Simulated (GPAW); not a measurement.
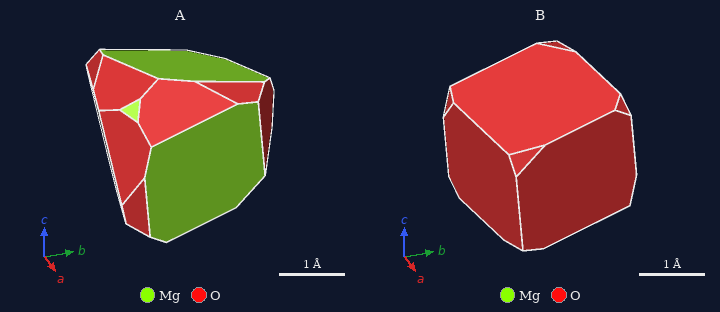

Computed Voronoi cells of the 2 sites of this structure, drawn to one scale and in one orientation; each face has the colour of the neighbour behind it.

MgO2, space group Pa-3 (No. 205), a = 4.829 Å, b = 4.829 Å, c = 4.829 Å, α = 90.00°, β = 90.00°, γ = 90.00°

```csv
site,Wyckoff,x,y,z
Mg,4a,0.0000,0.0000,0.0000
O,8c,0.5894,0.9106,0.0894
```

Source: a cell listed in the Materials Project, as set up for an electronic-structure calculation.

### Which cell belongs to which site?

A is O (10 faces above 1 % of the solid angle, 9.6 Å³, facing Mg 50 %, O 50 %); B is Mg (6 faces above 1 % of the solid angle, 8.9 Å³, facing only O).

Time and hardware: the PBE single point behind this (12 atoms in its input) took 3 min (wall time) on one thread of Intel Xeon Platinum 8559C (Emerald Rapids). The host was shared, so the time is rough.
